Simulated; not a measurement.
Band-structure calculation, with input and output: Sn2S3 (part 2 of 2)

Sn2S3 (20 atoms in the cell); DFT r2SCAN, scalar-relativistic, plane waves, PAW, no spin polarisation; cutoff 500 eV, 4×10×4 k-mesh, Gaussian smearing of 0.02 eV. The structure derives from an entry of the Crystallography Open Database.

Geometry of the input (Å; fractional positions):
```
8.7872  0.0000  0.0000
0.0000  3.7854  0.0000
0.0000  0.0000  13.8154
Sn 0.1682  0.2500  0.0520
Sn 0.3318  0.7500  0.5520
Sn 0.6682  0.2500  0.4480
Sn 0.8318  0.7500  0.9480
Sn 0.4954  0.7500  0.1700
Sn 0.0046  0.2500  0.6700
Sn 0.9954  0.7500  0.3300
Sn 0.5046  0.2500  0.8300
S  0.9823  0.7500  0.1090
S  0.5177  0.2500  0.6090
S  0.4823  0.7500  0.3910
S  0.0177  0.2500  0.8910
S  0.3437  0.7500  0.9921
S  0.1563  0.2500  0.4921
S  0.8437  0.7500  0.5079
S  0.6563  0.2500  0.0079
S  0.2927  0.2500  0.2154
S  0.2073  0.7500  0.7154
S  0.7927  0.2500  0.2846
S  0.7073  0.7500  0.7846
```

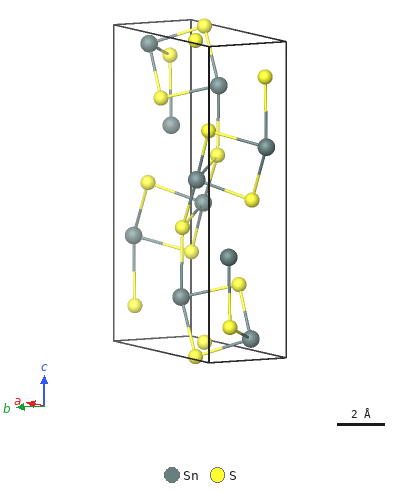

Figure 1. The input geometry (ball-and-stick view of the cell of the calculation, seen at an oblique angle).

**What the program printed, continued**
```
  k-point 2: bands = ["-14.9639", "-14.9639", "-14.9283", "-14.9283", "-14.9075", "-14.9075", "-14.8959", "-14.8959", "-14.8775", "-14.8775", "-14.8685", "-14.8685", "-14.8498", "-14.8498", "-14.8297", "-14.8297", "-14.8279", "-14.8279", "-14.8149", "-14.8149", "-14.0307", "-14.0307", "-14.0296", "-14.0296", "-13.9909", "-13.9909", "-13.9902", "-13.9902", "-13.9555", "-13.9555", "-13.9526", "-13.9526", "-13.9445", "-13.9445", "-13.9436", "-13.9436", "-13.9321", "-13.9321", "-13.9307", "-13.9307", "-7.2385", "-7.2385", "-6.2488", "-6.2488", "-5.9141", "-5.9141", "-5.5163", "-5.5163", "-5.0892", "-5.0892", "-4.8592", "-4.8592", "0.3108", "0.3108", "0.4585", "0.4585", "0.8852", "0.8852", "2.1091", "2.1091", "2.6829", "2.6829", "3.6086", "3.6086", "4.0201", "4.0201", "4.5186", "4.5186", "4.5445", "4.5445", "5.0081", "5.0081", "5.0241", "5.0241", "5.6504", "5.6504", "5.8600", "5.8600", "5.9392", "5.9392", "6.0182", "6.0182", "6.1705", "6.1705", "6.3138", "6.3138", "6.3574", "6.3574", "6.6472", "6.6472", "7.8273", "7.8273", "8.5267", "8.5267", "9.3161", "9.3161", "10.6897", "10.6897", "10.8168", "10.8168", "11.4333", "11.4333", "11.5385", "11.5385", "11.9664", "11.9664", "12.0644", "12.0644", "12.4553", "12.4553", "12.4733", "12.4733", "12.8434", "12.8434", "13.2444", "13.2444", "13.6209", "13.6209", "13.9596", "13.9596", "14.2889", "14.2889", "15.2045", "15.2045", "15.8812", "15.8812", "16.0304", "16.0304", "16.2484", "16.2484", "16.7194", "16.7194", "16.9303", "16.9303", "17.1800", "17.1800", "17.1965", "17.1965", "17.7266", "17.7266", "17.9603", "17.9603"]
  k-point 53: bands = ["-14.9692", "-14.9692", "-14.9692", "-14.9692", "-14.9087", "-14.9087", "-14.9087", "-14.9087", "-14.8514", "-14.8514", "-14.8514", "-14.8514", "-14.8287", "-14.8287", "-14.8287", "-14.8287", "-14.8258", "-14.8258", "-14.8258", "-14.8258", "-14.0113", "-14.0113", "-14.0113", "-14.0113", "-13.9905", "-13.9905", "-13.9905", "-13.9905", "-13.9738", "-13.9738", "-13.9738", "-13.9738", "-13.9505", "-13.9505", "-13.9505", "-13.9505", "-13.9135", "-13.9135", "-13.9135", "-13.9135", "-5.6744", "-5.6744", "-5.6744", "-5.6744", "-5.1507", "-5.1507", "-5.1507", "-5.1507", "-4.8911", "-4.8911", "-4.8911", "-4.8911", "-0.2852", "-0.2852", "-0.2852", "-0.2852", "0.9461", "0.9461", "0.9461", "0.9461", "2.4990", "2.4990", "2.4990", "2.4990", "2.9841", "2.9841", "2.9841", "2.9841", "3.7835", "3.7835", "3.7835", "3.7835", "4.4893", "4.4893", "4.4893", "4.4893", "5.0523", "5.0523", "5.0523", "5.0523", "5.8834", "5.8834", "5.8834", "5.8834", "6.1505", "6.1505", "6.1505", "6.1505", "6.4619", "6.4619", "6.4619", "6.4619", "9.0388", "9.0388", "9.0388", "9.0388", "10.5858", "10.5858", "10.5858", "10.5858", "11.5506", "11.5506", "11.5506", "11.5506", "12.3760", "12.3760", "12.3760", "12.3760", "12.8327", "12.8327", "12.8327", "12.8327", "13.5624", "13.5624", "13.5624", "13.5624", "13.9269", "13.9269", "13.9269", "13.9269", "14.8181", "14.8181", "14.8181", "14.8181", "15.4772", "15.4772", "15.4772", "15.4772", "17.1279", "17.1279", "17.1279", "17.1279", "17.6947", "17.6947", "17.6947", "17.6947", "18.4529", "18.4529", "18.4529", "18.4529", "19.0393", "19.0393"]
--- Löwdin populations: 20 sites ---
  site symbol       q [e]
     0     Sn     13.1355
     1     Sn     13.1355
     2     Sn     13.1355
     3     Sn     13.1355
     4     Sn     13.5009
     5     Sn     13.5009
     6     Sn     13.5009
     7     Sn     13.5009
     8      S      6.3634
     9      S      6.3634
    10      S      6.3634
    11      S      6.3634
    12      S      6.3984
    13      S      6.3984
    14      S      6.3984
    15      S      6.3984
    16      S      6.3795
    17      S      6.3795
    18      S      6.3795
    19      S      6.3795
  spilling = 0.004833 (of n_electrons = 184.000000)
```

**File populations.tsv**
```
# site	symbol	l	j	q
# orbitals = lowdin
# n_electrons = 184.000000
# spilling = 0.004833
0	Sn	0_5S	-	1.202715
0	Sn	1_5P	-	1.935514
0	Sn	2_4D	-	9.997247
1	Sn	0_5S	-	1.202715
1	Sn	1_5P	-	1.935514
1	Sn	2_4D	-	9.997247
2	Sn	0_5S	-	1.202715
2	Sn	1_5P	-	1.935514
2	Sn	2_4D	-	9.997247
3	Sn	0_5S	-	1.202715
3	Sn	1_5P	-	1.935514
3	Sn	2_4D	-	9.997247
4	Sn	0_5S	-	1.853501
4	Sn	1_5P	-	1.649950
4	Sn	2_4D	-	9.997480
5	Sn	0_5S	-	1.853501
5	Sn	1_5P	-	1.649950
5	Sn	2_4D	-	9.997480
6	Sn	0_5S	-	1.853501
6	Sn	1_5P	-	1.649950
6	Sn	2_4D	-	9.997480
7	Sn	0_5S	-	1.853501
7	Sn	1_5P	-	1.649950
7	Sn	2_4D	-	9.997480
8	S	0_3S	-	1.764871
8	S	1_3P	-	4.598510
9	S	0_3S	-	1.764871
9	S	1_3P	-	4.598510
10	S	0_3S	-	1.764871
10	S	1_3P	-	4.598510
11	S	0_3S	-	1.764871
11	S	1_3P	-	4.598510
12	S	0_3S	-	1.770428
12	S	1_3P	-	4.627989
13	S	0_3S	-	1.770428
13	S	1_3P	-	4.627989
14	S	0_3S	-	1.770428
14	S	1_3P	-	4.627989
15	S	0_3S	-	1.770428
15	S	1_3P	-	4.627989
16	S	0_3S	-	1.773012
16	S	1_3P	-	4.606467
17	S	0_3S	-	1.773012
17	S	1_3P	-	4.606467
18	S	0_3S	-	1.773012
18	S	1_3P	-	4.606467
19	S	0_3S	-	1.773012
19	S	1_3P	-	4.606467
```

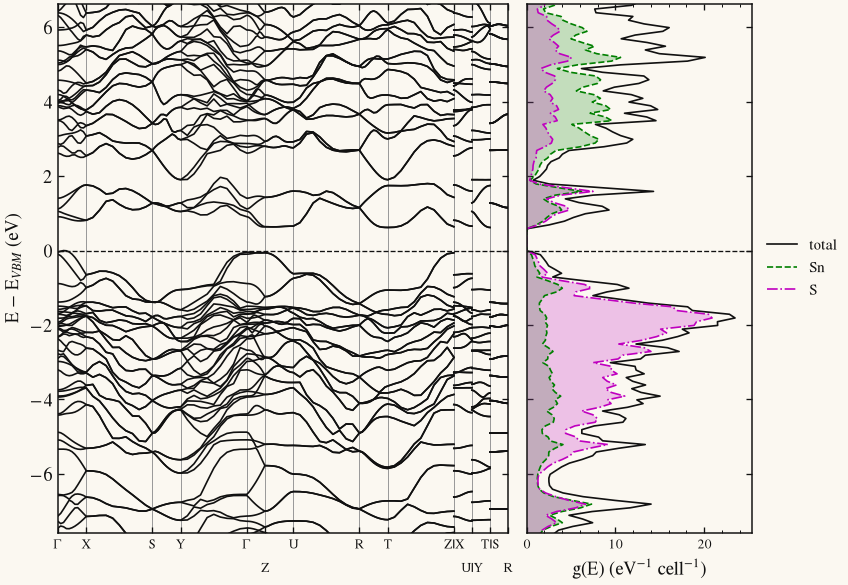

Figure 2. Band structure along Γ–X–S–Y–Γ–Z–U–R–T–Z|X–U|Y–T|S–R and density of states (projected on Löwdin-orthogonalised atomic shells), with energies from the valence-band top. There is a gap of 0.62 eV on this path, indirect, from between Γ and X to T.

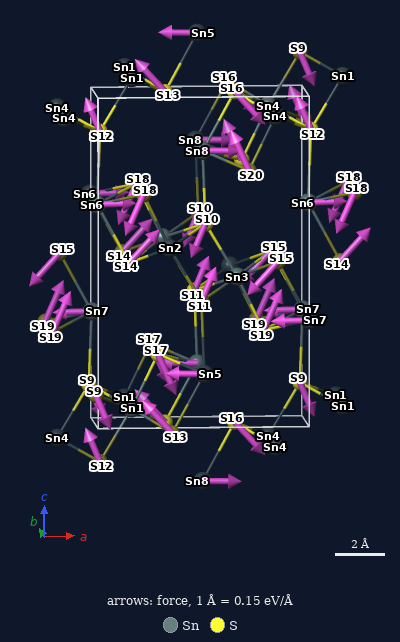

Figure 3. Forces on the atoms as pink arrows (ball-and-stick view of the cell of the calculation, seen at an oblique angle; neighbours outside the cell are drawn fainter; atoms are numbered from 1 in the order of the input). The largest act on S13, S14, S15, S16, S17, S18 and 2 more (0.28 eV/Å); Sn5, Sn6, Sn7, Sn8 (0.25 eV/Å); S9, S10, S11, S12 (0.24 eV/Å). The geometry is not a stationary point of this energy.

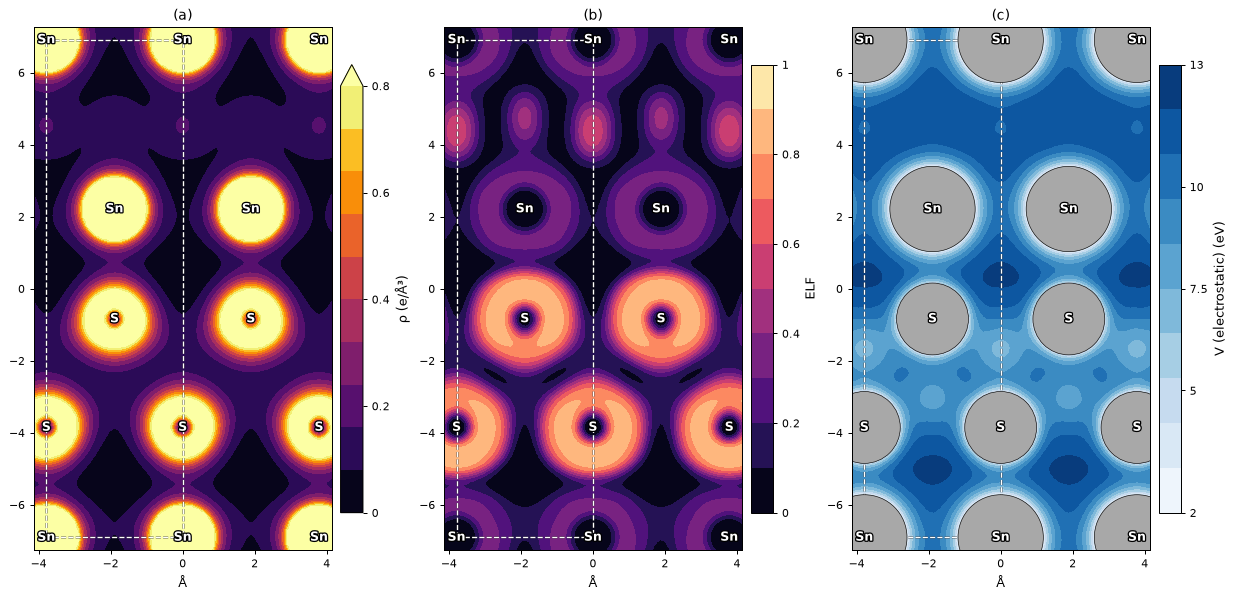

Figure 4. (a) valence electron density; (b) ELF; (c) electrostatic potential (local pseudopotential plus Hartree) felt by an electron on the (100) plane of the conventional cell. Grey discs, where drawn, cover atomic cores. The section cuts through Sn and S sites. Away from the nuclei the density in this plane falls to 0.02 e/Å³ at its lowest. Outside the cores the potential energy rises away from the atoms and is highest about 2.2 Å from the nearest atoms; outside the discs it spans about 10 eV, and its zero is arbitrary. The fields are those of the smooth PAW valence density.

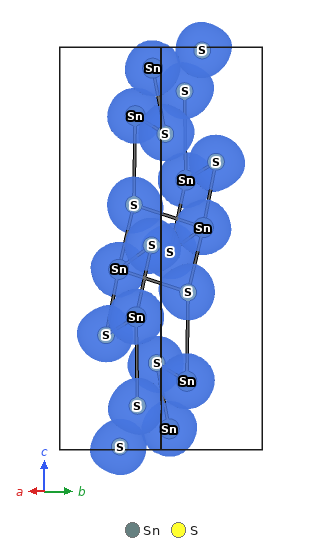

Figure 5. Isosurface of the valence pseudo-density at 0.6 e/Å³ (blue), seen along [110]. Sticks mark near contacts. The outline is the cell set on symmetry axes. At this value the density breaks into separate islands; it holds about 65 % of the electrons treated as valence (semicore included). It is pinched off along the Sn–S (2.51 Å), Sn–S (2.58 Å), Sn–S (2.62 Å) and Sn–S (2.67 Å) contacts. On the grid the lowest density along these lines, outside the cores, is 0.49 e/Å³ (Sn–S, 2.51 Å), 0.43 e/Å³ (Sn–S, 2.58 Å), 0.4 e/Å³ (Sn–S, 2.62 Å) and 0.36 e/Å³ (Sn–S, 2.67 Å).

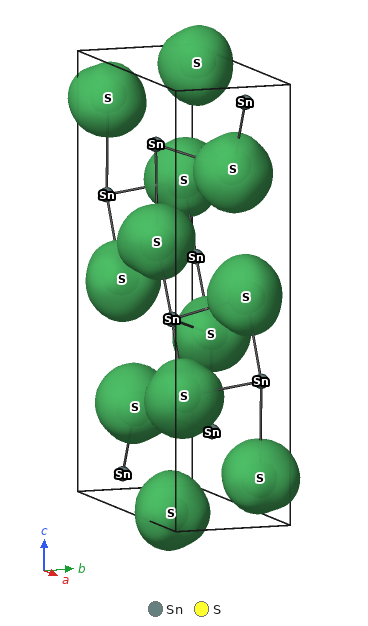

Figure 6. Isosurface of the ELF at 0.7 (green), seen slightly off an axis. Only the valence region is drawn (cores and ρ < 0.01 e/Å³ removed). Sticks mark near contacts. The outline is the cell set on symmetry axes. Values along some short contacts: Sn–S (2.51 Å): the ELF is about 0.60 at the midpoint. Sn–S (2.58 Å): the ELF is about 0.55 at the midpoint.

**Results in brief**

```csv
quantity,value
outcome,converged
space group (tolerance 0.01 Å),Pnma (62)
electrons treated,184
free energy,−59188.4458 eV
Fermi energy,8.176 eV
gap on the k-point mesh,0.66 eV
gap on the band path,0.62 eV
pressure,0.67 GPa
largest force (length of the vector),0.284 eV/Å
wall time,3.6 min (CPU time 28 min)
peak memory,8.4 GiB
```

Hardware: 8 threads of Intel Xeon Platinum 8259CL (Skylake/Cascade Lake). The host was shared, and the program was a development build.
